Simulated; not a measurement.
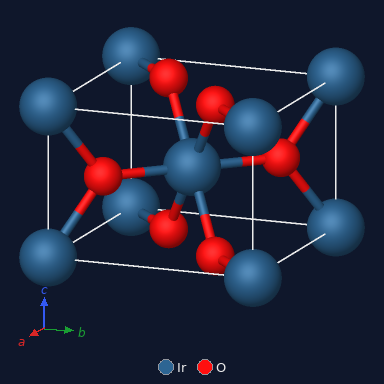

System: IrO₂, space group P4_2/mnm (No. 136). The picture shows the conventional cell.

Starting cell:
```yaml
crystal:
  lattice:
    - [4.47150, 0.00000, 0.00000]
    - [0.00000, 4.47150, 0.00000]
    - [0.00000, 0.00000, 3.15350]
  atoms:
    - { symbol: Ir, position: [0.50000, 0.50000, 0.50000] }
    - { symbol: Ir, position: [0.00000, 0.00000, 0.00000] }
    - { symbol: O, position: [0.69120, 0.69120, 0.00000] }
    - { symbol: O, position: [0.80880, 0.19120, 0.50000] }
    - { symbol: O, position: [0.30880, 0.30880, 0.00000] }
    - { symbol: O, position: [0.19120, 0.80880, 0.50000] }
```

How it was computed, with an electronic-structure code: elements put in turn on all sites of one element of the given relaxed cell, each crystal relaxed again keeping its symmetry; energy over elements is per atom, over the elements' standard states; plane waves with PAW datasets, Γ-centred k mesh; energies extrapolated to zero smearing. Level: PBEsol, no spin polarisation.

wave cutoff 420 eV.

Predict the formation energies of the crystals made by putting other elements on the sites of Ir. The cases: Zr; Pb; Hf.

The lowest is Hf, at −3.51 eV/atom; the next, Zr, is 0.06 eV/atom higher. In rising order: Hf (−3.51), Zr (−3.45), Pb (−0.88), in eV/atom. The volume per atom, in Å³, is 12.7 for Zr, 14.2 for Pb and 12.5 for Hf.

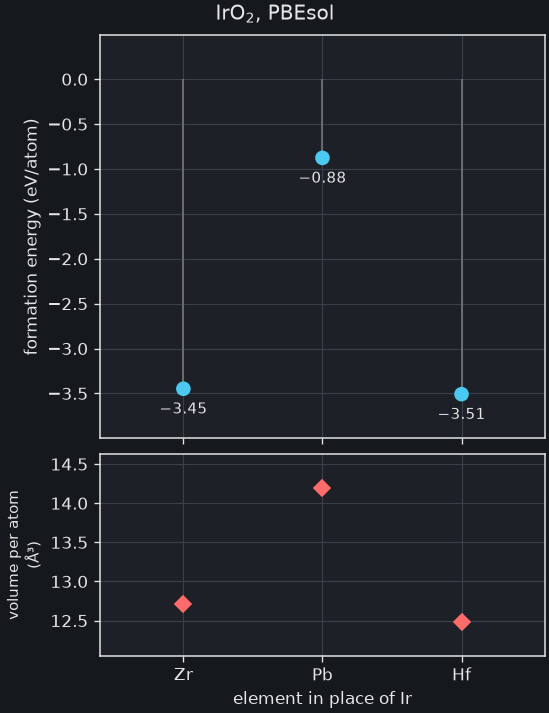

Run times: 4 timed runs behind this (PBEsol cell relaxation; inputs of 6 atoms) took 20 to 72 s of wall time each, on one thread of Arm Neoverse V2 (where recorded). Launch command of the longest: `dft run input.yaml --threads 1 --pin off --max-ram 2560MiB --backend cpu --events-out ev --progress --plain --runs-dir out`. Some hosts were shared, and the program was a development build.
